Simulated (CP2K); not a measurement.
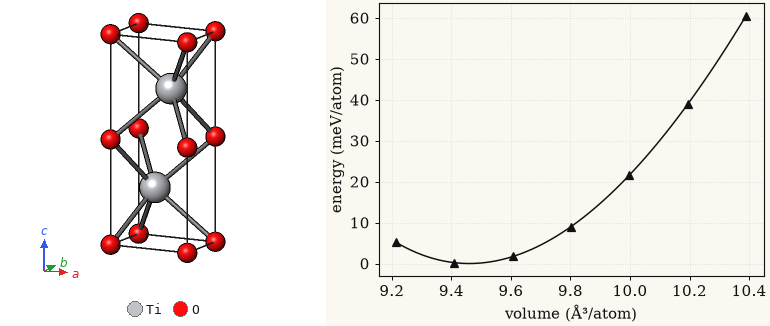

The figure shows the energy against volume for TiO, space group P6_3/mmc (No. 194). The conventional cell is drawn beside the plot.

The given structure:
```
CELL_PARAMETERS angstrom
2.85161 0.00000 0.00000
-1.42580 2.46956 0.00000
0.00000 0.00000 5.56750
ATOMIC_POSITIONS crystal
Ti 0.66667 0.33333 0.75000
Ti 0.33333 0.66667 0.25000
O 0.00000 0.00000 0.50000
O 0.00000 0.00000 0.00000
```

How it was computed, with CP2K 2026.2: DFT in Gaussian orbitals with a plane-wave density, no spin polarisation; energies at scaled volumes of the given cell, shape and fractions fixed, counted from the fit's minimum, third-order Birch-Murnaghan fit. Level: PBEsol.

k mesh 11×11×5; occupations Fermi–Dirac; smearing width 0.05 eV; potentials GTH PBE with UZH TZVP basis; density cutoff 8163 eV; program settings ngrids 4, basis sets Ti TZVP-MOLOPT-PBE-GTH-q12, basis sets O TZVP-MOLOPT-PBE-GTH-q6, cutoff ry 600 Ry, rel cutoff ry 60 Ry.

From this curve and the settings, what does the calculation give for the pressure at the same points?

The pressure falls from 6.96 GPa at volume 9.21 Å³/atom to −19.20 GPa at 10.39 Å³/atom, and changes sign near 9.46 Å³/atom.

```
volume (Å³/atom)  pressure (GPa)
            9.21            6.96
            9.41            1.30
            9.61           -3.77
            9.80           -8.29
           10.00          -12.35
           10.19          -15.97
           10.39          -19.20
```

Caveats: the atomic fractions, and in a volume scan the shape, are frozen while scaling, which makes layered, chain and framework solids too stiff.

The PBEsol equation of state behind this (4 atoms in its input) took 9.5 min of wall time on 3 threads of Arm Neoverse V2. The host was shared, so the time is rough.
